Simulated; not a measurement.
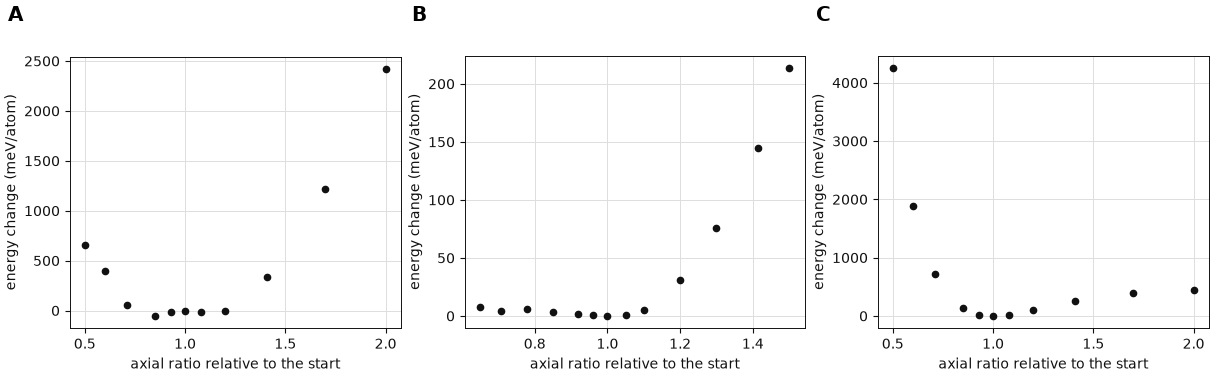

Each panel shows the energy change against relative axial ratio for one of these solids: BePd, Pm-3m (No. 221), 11.1 Å³/atom, path trigonal; Nb, Fm-3m (No. 225), 18.9 Å³/atom, path trigonal; Sr, Fm-3m (No. 225), 56.3 Å³/atom, path tetragonal.

Method: deformation of a crystal at fixed volume, lengths along the axis scaled against those across it, fractional coordinates fixed, by plane-wave density functional theory with PAW datasets, free energies less that of the undisturbed cell, pressure positive in compression; scalar-relativistic. Level: PBEsol, no spin polarisation.

**Which panel belongs to which solid?**

A is Nb (energy change from −55 meV/atom to 2421 meV/atom); B is Sr (energy change from 0 meV/atom to 214 meV/atom); C is BePd (energy change from 0 meV/atom to 4250 meV/atom).

For BePd, limits of the calculation: atoms far too close at some points of the scan; reference crystal is not relaxed.

For Nb, limits of the calculation: reference crystal is not relaxed.

For Sr, limits of the calculation: narrow smearing for a metal; reference crystal is not relaxed.

Time and hardware: 35 of the runs behind this (PBEsol single point) took 0.89 to 21 s of wall time each (median 7.2 s), on one thread of various AMD EPYC and Arm Neoverse processors. The hosts were shared, so the times are rough. The program was a development build.
